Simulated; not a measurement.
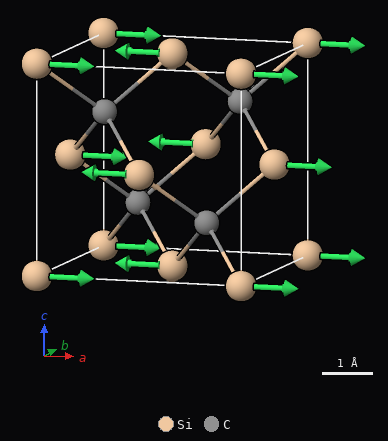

Phonons of crystalline SiC, space group F-43m (No. 216), at the zone centre of a doubled cell. The levels lie at 360 (×2), 622, 741 (×2), 775 (×3), 804 cm⁻¹. One mode is drawn. Displacements are drawn as green arrows; their common scale and sign are arbitrary. Style: ball-and-stick. Shown: the conventional cell (2 times the calculation's cell), slightly off an axis. Lengths and directions refer to the drawn axes.

Computed with an electronic-structure code, DFT PBE, scalar-relativistic, plane waves, PAW. Settings: plane-wave cutoff 420 eV; k-point mesh 10 × 10 × 6; occupations gaussian; smearing width 0.05 eV; no spin polarisation.

Frequencies are those without the non-analytic (LO–TO) term.

Question: Which of these frequencies is the drawn mode's?

Answer: The level at 622 cm⁻¹. This is a non-degenerate mode, level 2 of 5, counted from below (the three translations aside). The C atoms stay at rest; atoms of one kind move against one another, with no net shift of their sublattice. It changes sign from one half of the doubled cell to the other: it belongs to the zone boundary, q = (0, 1/2, 1/2) in the reciprocal vectors of the undoubled cell.

Cost: the PBE phonon run behind this took 50 s (wall time) on 2 threads of Intel Xeon at 2.5 GHz (Skylake/Cascade Lake), with a peak memory of 0.52 GiB. Launch command: `dft run input.yaml --threads 2 --pin off --max-ram 5120MiB --backend cpu --events-out ev --progress --plain --runs-dir out`. The host was shared with other jobs. The program was a development build.
